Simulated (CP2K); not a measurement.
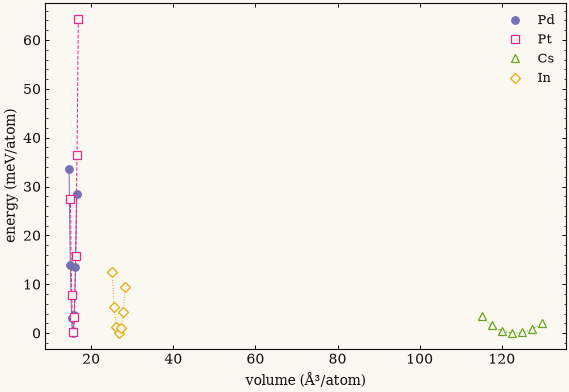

The picture above shows the energy against volume, with one curve for each element, for Cs, In, Pd and Pt (all in space group Im-3m (No. 229)).

Calculation (CP2K 2026.2): DFT in Gaussian orbitals with a plane-wave density, no spin polarisation; energies at scaled volumes of the given cell, shape and fractions fixed, counted from the fit's minimum, third-order Birch-Murnaghan fit. Level: r2SCAN.

```
       setting                         value
   occupations                   Fermi–Dirac
    potentials  GTH SCAN with UZH TZVP basis
density cutoff                       9184 eV
```

Settings that differ: Pd: k mesh 12×12×12, smearing width 0.0259 eV; Pt: k mesh 12×12×12, smearing width 0.01 eV; Cs: k mesh 6×6×6, smearing width 0.1 eV; In: k mesh 10×10×10, smearing width 0.0259 eV.

Tabulate the plotted points.

Pd:
```csv
volume (Å³/atom),energy (meV/atom)
14.61,33.64
14.93,13.93
15.24,3.07
15.55,0.02
15.86,3.77
16.17,13.50
16.48,28.43
```

Pt:
```csv
volume (Å³/atom),energy (meV/atom)
14.95,27.52
15.27,7.79
15.59,0.19
15.90,3.27
16.22,15.73
16.54,36.42
16.86,64.35
```

Cs:
```csv
volume (Å³/atom),energy (meV/atom)
115.1,3.42
117.6,1.59
120.0,0.49
122.5,0.03
124.9,0.15
127.4,0.85
129.8,2.06
```

In:
```csv
volume (Å³/atom),energy (meV/atom)
25.08,12.53
25.62,5.24
26.15,1.29
26.69,0.06
27.22,1.12
27.75,4.26
28.29,9.36
```

Note: spin-orbit coupling left out, heavy elements (Pt).

Time and hardware: 4 timed runs behind this (r2SCAN equation of state) took 2 to 39 min of wall time each, on one thread of various AMD EPYC, Arm Neoverse and Intel Xeon processors. The hosts were shared with other jobs, which can slow a run.
